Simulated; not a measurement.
# AgSbTe2: what the electrons do

Space group R-3m; not relaxed (largest force 0.6 eV/Å); the calculation finds a residual pressure of about 2 GPa at this fixed cell.

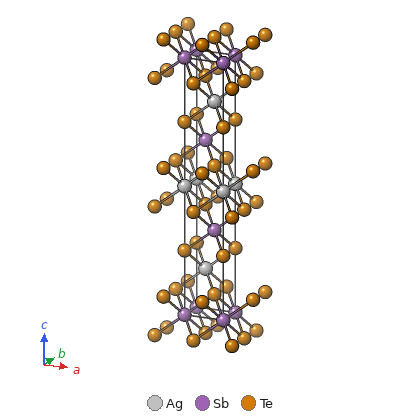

The conventional cell.

The calculation's input:

```
crystal:
  lattice:
    - [2.1449, 1.2383585924, 7.0053333333]
    - [-2.1449, 1.2383585924, 7.0053333333]
    - [0.0, -2.4767171848, 7.0053333333]
  atoms:
    - { symbol: Ag, position: [0.5, 0.5, 0.5] }
    - { symbol: Sb, position: [0.0, 0.0, 0.0] }
    - { symbol: Te, position: [0.24998, 0.24998, 0.24998] }
    - { symbol: Te, position: [0.75002, 0.75002, 0.75002] }
basis:
  ecutwfc: 420
  fft_grid_basis: typed
kpoints:
  mp_grid: { grid: [9, 9, 9] }
hamiltonian:
  xc: pbe
scf:
  occupations: { method: gaussian, width: 0.05 }
output:
  forces: true
  stress: true
  eigenvalues: true
  bader: true
  write_density: true
  volumetric_format: npy
  elf: true
```

Launched as:

```sh
dft run input.yaml --threads 1 --pin off --max-ram 2560MiB --backend cpu --events-out ev --progress --plain --runs-dir out
```

The picture shows the conventional cell (a = 4.29 Å, b = 4.29 Å, c = 21.02 Å, α = 90.00°, β = 90.00°, γ = 120.00°).

Method: DFT PBE, scalar-relativistic, plane waves, PAW.

Core electrons are frozen (PAW), so the maps are meaningful between the atoms, not at the nuclei.

### 1. Bonding charge

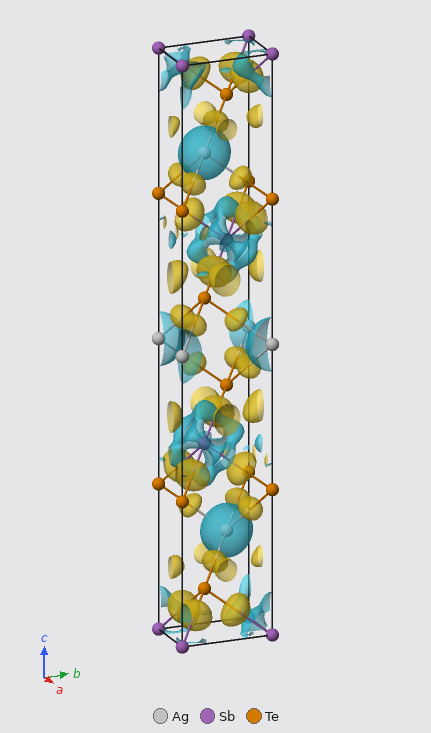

Density of the crystal less the sum of free-atom densities: yellow surfaces at +0.02 and cyan ones at −0.02 e/Å³, in the conventional cell seen slightly off an axis (the regions close to the nuclei are left out). Cores are masked to 0.9 Å (Ag), 0.9 Å (Sb) and 0.9 Å (Te).

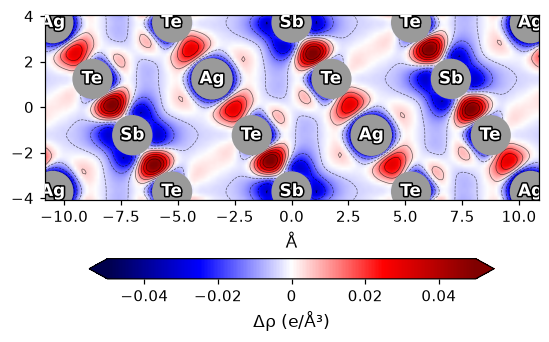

Also shown: a map on the (110) plane of the conventional cell, with grey discs over the atomic cores.

Q: Describe the bonding charge.

A: Ag–Te (3.03 Å): Δρ is +0.03 e/Å³ at the midpoint.
- Sb–Te (3.03 Å): Δρ is +0.05 e/Å³ at the midpoint.
- Over the whole cell, outside the masked cores, the largest gain, 0.05 e/Å³, lies 1.4 Å from a tellurium nucleus and 1.6 Å from an antimony one, and the largest loss, 0.03 e/Å³, lies 1.1 Å from an antimony nucleus.
- The rearranged charge, half the integral of |Δρ|, is about 0.13 e an atom.
- Bader charges: Ag +0.13, Sb +0.55 and Te −0.34 e.

### 2. States by energy

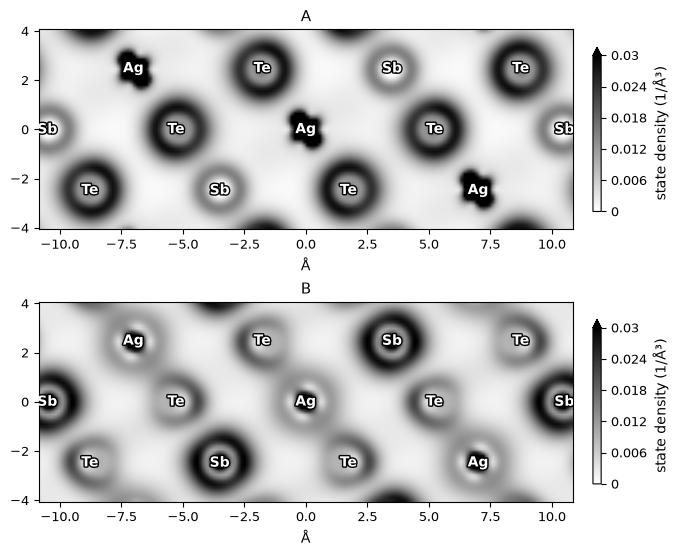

AgSbTe2: densities of the states in two energy windows, on the (110) plane of the conventional cell.

Q: The windows, about the Fermi level, are −1.2 to 0.0 eV and 0.0 to +1.2 eV. Which panel shows which?

A: Panel A: −1.2 to 0.0 eV, the filled states just under the Fermi level, mainly Te 5p (70 %) and Ag 4d (10 %).
Panel B: 0.0 to +1.2 eV, the empty states just over the Fermi level, mainly Sb 5p (40 %), Te 5p (35 %) and Ag 5s (15 %).
The characters are Löwdin shares on a minimal set of atomic orbitals.

### 3. Moving an atom

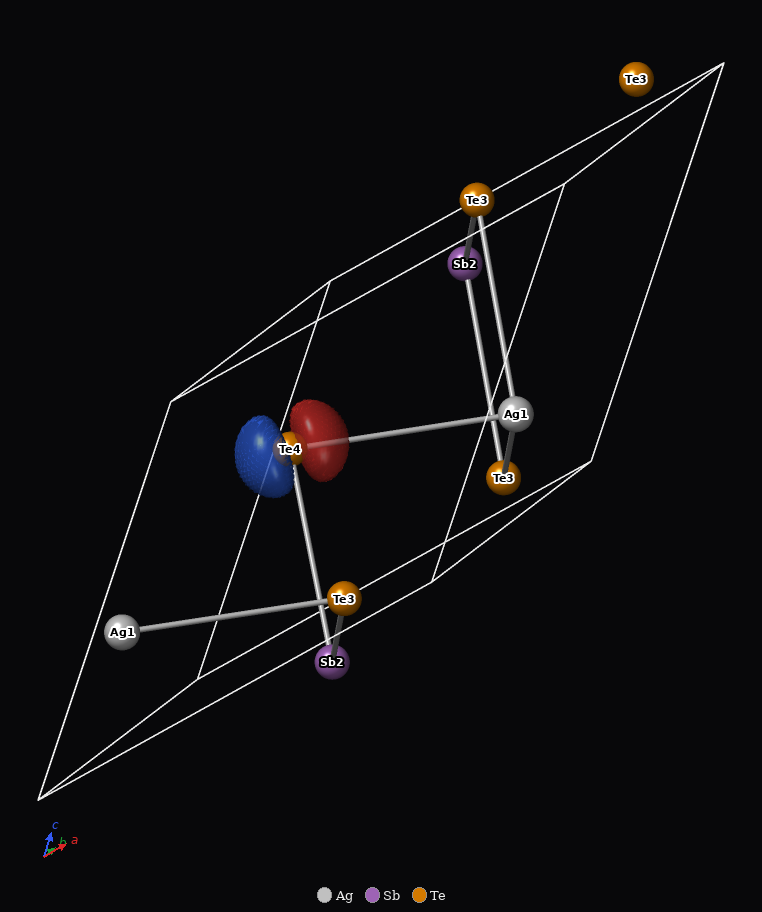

AgSbTe2: one atom of the 4-atom cell (and its periodic copies) was moved a little. Density after less density before, blue at +0.4 and red at −0.4 e/Å³, seen slightly off an axis; cell a = 7.43 Å, b = 7.43 Å, c = 7.43 Å, α = 33.56°, β = 33.56°, γ = 33.56°. The lobes lie largely inside the PAW sphere, where the density is a smoothed one.

Not relaxed before the move (largest force component 0.6 eV/Å).

Q: Which atom moved, and which way?

A: Te4 moved towards the blue lobe, to the left in the picture. In the run the shift was 0.05 Å roughly along [−2 1 0] in the axes of the cell drawn.

Q: How much does the computed force on the atom change?

A: The force on it changes by 0.20 eV/Å along the move, against it: a stiffness of about 3.9 eV/Å² for this sublattice shift.

Time and hardware: 3 timed runs behind this (inputs of 4 atoms) took 20 s to 2.5 min of wall time each, on one thread of Arm Neoverse V1. The hosts were shared with other jobs. The program was a development build.
